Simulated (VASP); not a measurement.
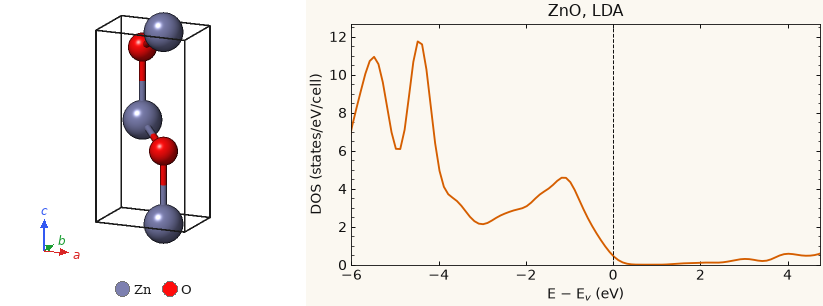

Density of states, beside the structure. Energies are counted from the top of the valence band. The DOS curve is built from the levels of the k mesh with Gaussians 0.55 eV wide, which also blur the band edges; ripples of that width can come from the mesh.

The material is wurtzite ZnO, space group P6_3mc (No. 186), 4 atoms in the cell; a = 3.237 Å, c = 5.224 Å (hexagonal axes).

VASP 6.6.1; LDA, VASP PAW LDA potentials, release 64 (Zn, O), no spin polarisation, no spin-orbit coupling, 9×9×5 k mesh, 520 eV cutoff.

### Metal or insulator, going by the density of states?

There is a gap; over the k points computed it is 0.74 eV (direct to within 0.02 eV).

LDA, GGA and most meta-GGA functionals understate gaps. The cell is at −5 GPa in this functional. The cell was relaxed beforehand with PBEsol.

Time and hardware: the LDA band structure behind this (4 atoms in its input) took 43 s on one MPI rank of Intel Xeon 6975P-C (Granite Rapids). Launch command: `mpirun -np 1 vasp_std > vasp.out`. The host was shared with other jobs.
